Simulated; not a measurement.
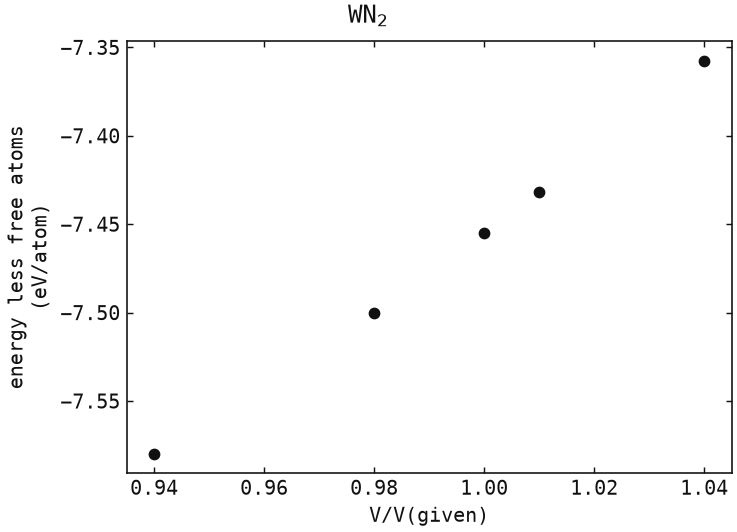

Plotted: energy less free atoms against V/V(given) for WN₂, space group R-3m (No. 166).

Structure:
```xyz
3
Lattice="1.4450 0.8343 5.4667 -1.4450 0.8343 5.4667 0.0000 -1.6685 5.4667" Properties=species:S:1:pos:R:3 pbc="T T T"
W     0.0000    0.0000    0.0000
N     0.0000    0.0000    2.9028
N     0.0000    0.0000   13.4972
```

Computed with an electronic-structure code: periodic Kohn-Sham DFT of a crystal at fixed atoms, scaled to the stated factor times the given cell; pressure positive in compression, energy less spherical unpolarised free atoms. Level: LDA.

```
           setting              value
            method  all-electron LAPW
        relativity             scalar
            k mesh           16×16×16
       occupations        Fermi–Dirac
    smearing width            0.08 eV
basis error target     0.5 (meV/atom)
           nucleus           Gaussian
```

V(given) is 13.18 Å³/atom.

From this curve and the settings, what does the calculation give for the pressure at the same points?

The pressure falls from −22.023 GPa at V/V(given) 0.94 to −31.076 GPa at 1.04.

| V/V(given) | pressure (GPa) |
| --- | --- |
| 0.94 | −22.023 |
| 0.98 | −26.312 |
| 1.00 | −28.102 |
| 1.01 | −28.918 |
| 1.04 | −31.076 |

Limits of the calculation: cell far from its zero-pressure volume; no spin-orbit coupling on heavy atoms; the volumes run don't bracket the minimum of the energy, so any equilibrium value is extrapolated; the atomic fractions, and in a volume scan the shape, are frozen while scaling, which makes layered, chain and framework solids too stiff.

Run times: 5 timed runs behind this (inputs of 3 atoms) took 3.4 to 4 min of wall time each (median 3.6 min), on one thread of Arm Neoverse V2. Launch command: `dft run input.yaml --threads 1 --pin off --max-ram 4096MiB --backend cpu --events-out ev --progress --plain --runs-dir out`. The hosts were shared, and the program was a development build.
